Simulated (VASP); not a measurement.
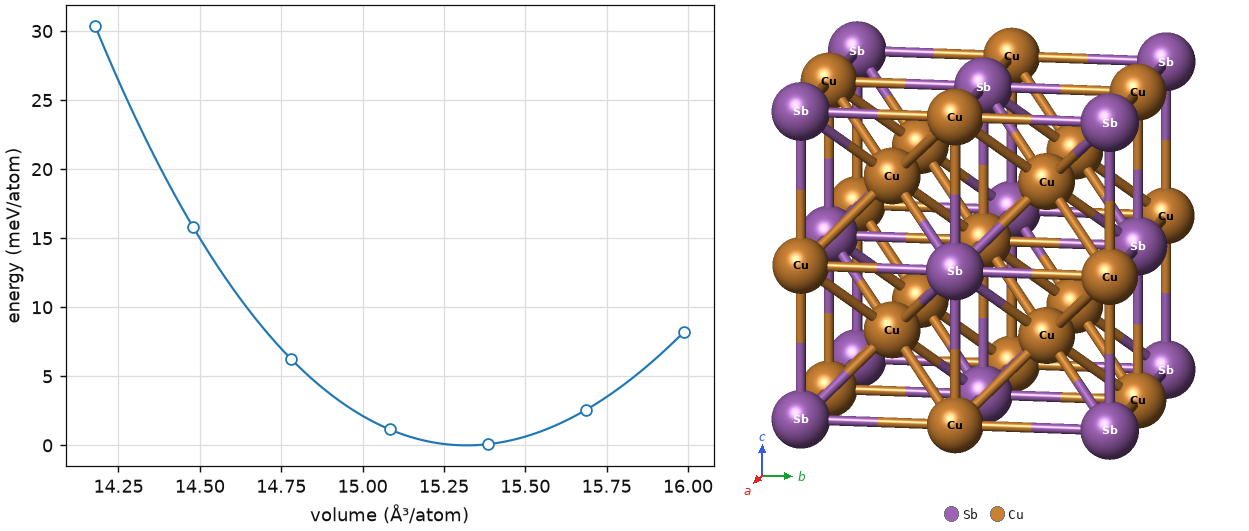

The figure shows the energy against volume for Cu₃Sb, space group Fm-3m (No. 225). The conventional cell is drawn beside the plot.

Structure:
```
Sb Cu
1.0
     0.00000    3.11295    3.11295
     3.11295    0.00000    3.11295
     3.11295    3.11295    0.00000
Sb Cu
1 3
Direct
  0.00000 0.00000 0.00000
  0.75000 0.75000 0.75000
  0.25000 0.25000 0.25000
  0.50000 0.50000 0.50000
```

Computed with VASP 6.6.1: plane-wave DFT, no spin polarisation; energies at scaled volumes of the given cell, shape and fractions fixed, counted from the fit's minimum, third-order Birch-Murnaghan fit. Level: PBE.

- k mesh: 7×7×7
- occupations: Fermi–Dirac
- smearing width: 0.05 eV
- potentials: VASP PAW PBE potentials, recommended
- wave cutoff: 520 eV

From this curve and the settings, what does the calculation give for the pressure at the same points?

The pressure falls from 9.14 GPa at volume 14.18 Å³/atom to −3.82 GPa at 15.99 Å³/atom, and changes sign near 15.31 Å³/atom.

| volume (Å³/atom) | pressure (GPa) |
| --- | --- |
| 14.18 | 9.14 |
| 14.48 | 6.31 |
| 14.78 | 3.77 |
| 15.08 | 1.54 |
| 15.38 | −0.47 |
| 15.69 | −2.23 |
| 15.99 | −3.82 |

Wall-clock times with 4 atoms in the input: PBE equation of state (7 runs), 39 s to 7 min each; PBE single point, 69 s. They ran on one MPI rank of AMD EPYC 7R43 (Zen 3). Launch command: `mpirun -np 1 vasp_std > vasp.out`. Each time covers all that its run computed. The hosts were shared with other jobs.
